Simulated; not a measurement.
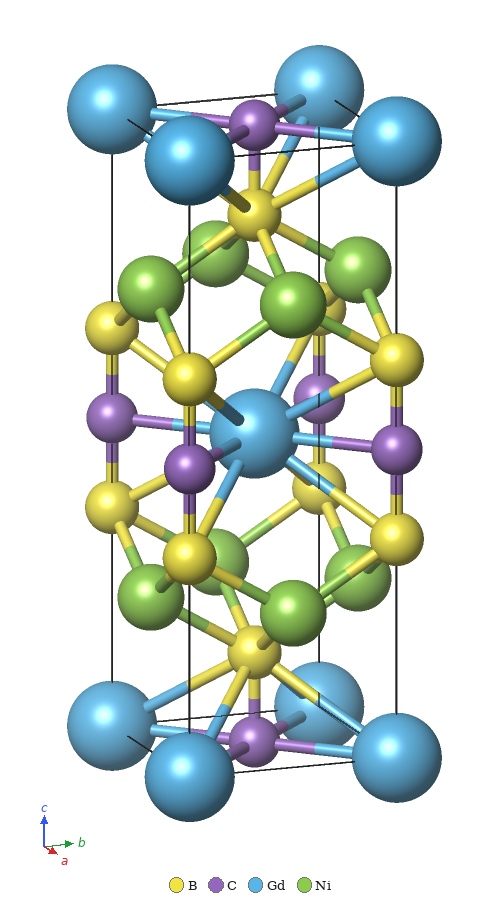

We look at a ball-and-stick model of the crystal slightly off an axis. The parallelepiped is the conventional unit cell.

The bonds drawn are B–C up to 1.86 Å, B–Gd up to 3.64 Å, B–Ni up to 2.64 Å, C–Gd up to 3.19 Å (cut-off distances).

**Count the atoms and give the formula.**

GdNi2B2C. The cell holds 2 Gd, 4 Ni, 4 B, 2 C, counting shared atoms by their share.

**Which of the Bravais lattices applies?**

Body-centred tetragonal.

**Determine the space group.**

I4/mmm (No. 139), with B on 4e, C on 2b, Gd on 2a and Ni on 4d.

The model was built from a structure listed in the Materials Project. Earlier steps of the study, as a rule a relaxation of our own, may have changed the cell and positions, so they can lie some per cent off the listed ones. The program was used for an electronic-structure calculation on it.

Cost: the PBE single point behind this (18 atoms in its input) took 30 s of wall time on 8 threads of Arm Neoverse V2, with a peak memory of 1.9 GiB. The host was shared, so the time is rough. The program was a development build.
